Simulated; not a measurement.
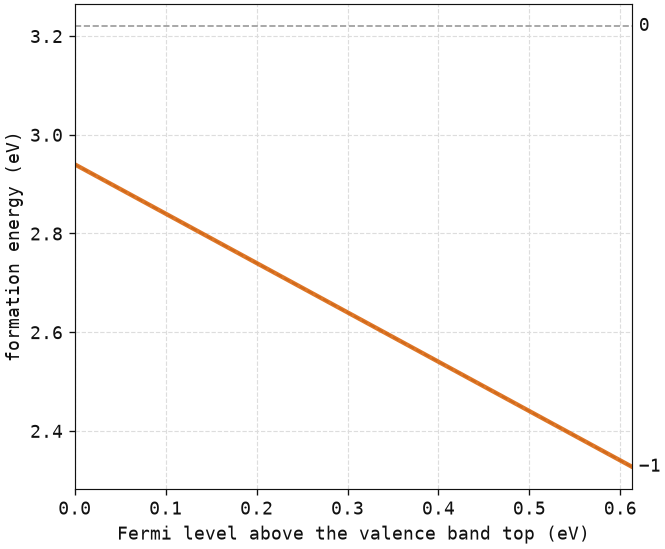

Plotted: formation energy of each charge state against the Fermi level for substitution (removed Te, added N) in CdTe. The thick line follows the lowest charge state; the axis spans the host's computed gap.

Structure:
```xyz
2
Lattice="0.0000 3.2046 3.2046 3.2046 0.0000 3.2046 3.2046 3.2046 0.0000" Properties=species:S:1:pos:R:3 pbc="T T T"
Cd    0.0000    0.0000    0.0000
Te    4.8069    4.8069    4.8069
```

Calculation: charge states of a point defect in a periodic supercell, each relaxed, energies over the elements' standard states with the Fermi level at the host's valence band top, point-charge and potential alignment terms added, no band filling term, levels over that top; plane waves with PAW datasets; energies extrapolated to zero smearing. Level: LDA, allowed.

host atoms in supercell 32; wave cutoff 420 eV; k mesh 2×2×2; occupations Gaussian; smearing width 0.01 eV; k shift (0.5, 0.5, 0.5) (mesh steps); start displacement 0.06 Å; defect kind substitution; removed element Te; added element N; defect place (0.75, 0.75, 0.75) (fraction of the host cell vector); host gap 0.613 eV; static dielectric xx yy zz (11.89, 11.89, 11.89).

Question: At which Fermi levels does the stable charge change?

Answer: Of the charges run, −1 is the lowest at every Fermi level in the gap, so no transition level between them lies inside it.

Question: Which charge is stable in p-type, intrinsic and n-type conditions?

Answer: Of the charges run, the lowest is −1 at the valence band top, −1 at mid-gap and −1 at the conduction band bottom, 0.61 eV higher.

Note: charged cell in a neutralising background; coarse k mesh; narrow smearing for a metal; potential alignment in doubt; random start near the defect, other minima possible; small supercell.

Wall-clock times with 32 atoms in the input: LDA single point, 48 s; LDA relaxation (2 runs), 4 to 28 min each. They ran on 4 threads of Intel Xeon at 2.7 GHz. Launch command: `dft run input.yaml --threads 4 --pin off --max-ram 8192MiB --backend cpu --events-out ev --progress --plain --runs-dir out`. The times give a sense of scale, and aren't a controlled comparison. The machines were shared with other jobs. The program was a development build.
